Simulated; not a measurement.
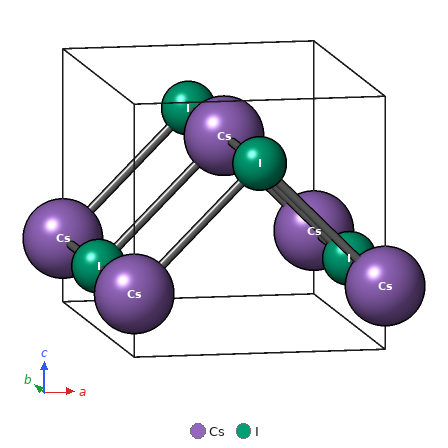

System: CsI, space group Fm-3m (No. 225). The picture shows the cell.

Starting cell:
```
CELL_PARAMETERS angstrom
5.39902 0.00000 0.00000
0.00000 7.63748 0.00000
0.00000 0.00000 5.40302
ATOMIC_POSITIONS crystal
Cs 0.00000 0.00000 0.24993
Cs 0.50000 0.50000 0.75007
I 0.00000 0.50000 0.25002
I 0.50000 0.00000 0.74998
```

Calculation: Born effective charges by linear response at the zone centre, in units of the proton charge, Cartesian axes of the given cell; DFT, PBEsol, plane waves, PAW. Level: PBEsol, no spin polarisation.

periodic directions 3; potentials PAW; wave cutoff 420 eV; k mesh 4×4×4.

Describe the result: the mean Born effective charge of each atom. The cases: Cs 1; Cs 2; I 1; I 2.

All are equal in size, 1.22 e, and the charges add up to 0.00 e. The charges are isotropic.

```tsv
atom	mean Born effective charge (e)
Cs 1	1.22
Cs 2	1.22
I 1	-1.22
I 2	-1.22
```

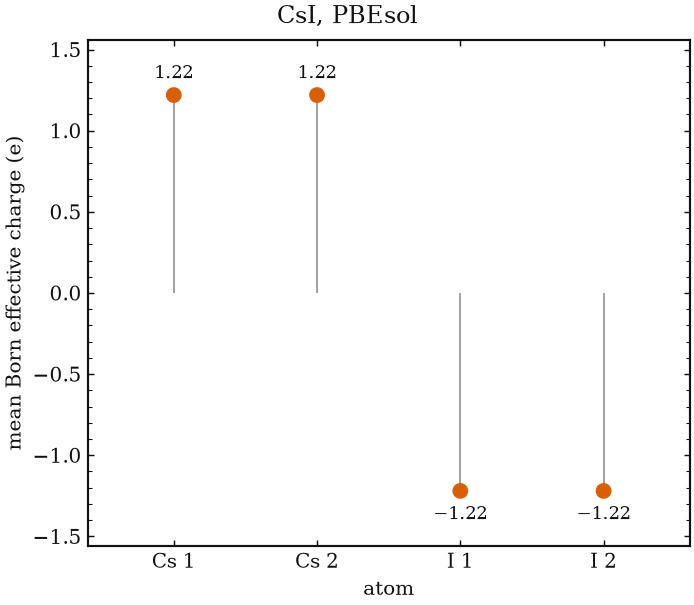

Timing: the PBEsol phonon run behind this took 3.6 min of wall time on 2 threads of AMD EPYC 7R43 (Zen 3), with a peak memory of 1.7 GiB. Command: `dft run input.yaml --threads 2 --pin off --max-ram 2211MiB --backend cpu --events-out ev --progress --plain --runs-dir out`. The host was shared, so the time is rough. The program was a development build.
